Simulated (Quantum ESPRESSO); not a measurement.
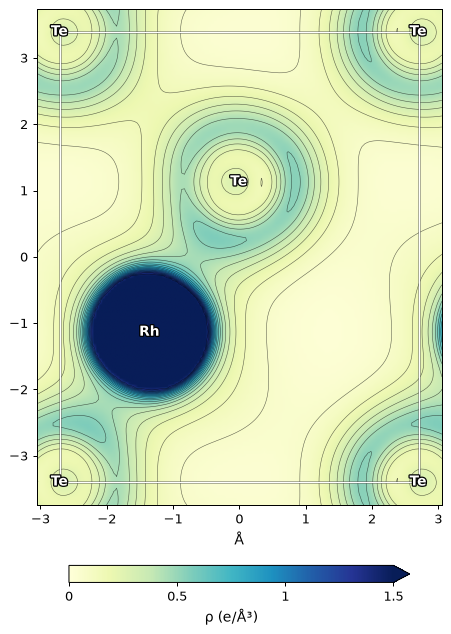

Figure 1: Te$_{2}$Rh. Valence electron density on the (110) plane of the conventional cell.

Space group P-3m1; not relaxed (largest force 0.6 eV/Å); computed pressure about 5 GPa in this cell.

Computed with Kohn-Sham DFT of a periodic cell, PBE, SSSP 1.3 efficiency PBE (Quantum ESPRESSO 7.5).

Core electrons are replaced by pseudopotentials, and the valence fields are smoothed inside the atomic spheres.

The calculation's input:

```
&CONTROL
  calculation = 'scf'
  prefix = 'pwscf'
  outdir = './tmp'
  pseudo_dir = './pseudo'
  tprnfor = .true.
  tstress = .true.
  disk_io = 'low'
/
&SYSTEM
  ibrav = 0
  nat = 3
  ntyp = 2
  ecutwfc = 60
  ecutrho = 440
  nbnd = 22
  occupations = 'smearing'
  smearing = 'fd'
  degauss = 0.00367493
/
&ELECTRONS
  conv_thr = 6d-10
  electron_maxstep = 120
  mixing_beta = 0.5
/
ATOMIC_SPECIES
Te   127.6000 Te_pbe_v1.uspp.F.UPF
Rh   102.9055 Rh_ONCV_PBE-1.0.oncvpsp.upf
CELL_PARAMETERS angstrom
   3.9200000000    0.0000000000    0.0000000000
  -1.9600000000    3.3948195828    0.0000000000
   0.0000000000    0.0000000000    5.4100000000
ATOMIC_POSITIONS crystal
Te     0.6666666667    0.3333333333    0.7500000000
Te     0.3333333333    0.6666666667    0.2500000000
Rh     0.0000000000    0.0000000000    0.0000000000
K_POINTS automatic
8 8 5 0 0 0
```

Launched as:

```sh
OMP_NUM_THREADS=1 pw.x -in pw.in > pw.out
OMP_NUM_THREADS=1 pp.x -in pp_density.in > pp_density.out
OMP_NUM_THREADS=1 pp.x -in pp_potential.in > pp_potential.out
```

Below, planes, directions and counts refer to the conventional cell (a = 3.92 Å, b = 3.92 Å, c = 5.41 Å, α = 90.00°, β = 90.00°, γ = 120.00°).

What does the map show?

The section cuts through Te and Rh sites.
Te–Rh (2.64 Å): the density is about 0.46 e/Å³ at the midpoint.
Between the atoms the lowest density in this plane is 0.02 e/Å³.

Timing: the PBE single point behind this (3 atoms in its input) took 75 s (wall time) on one thread of Arm Neoverse V1. The host was shared with other jobs, which can slow a run.
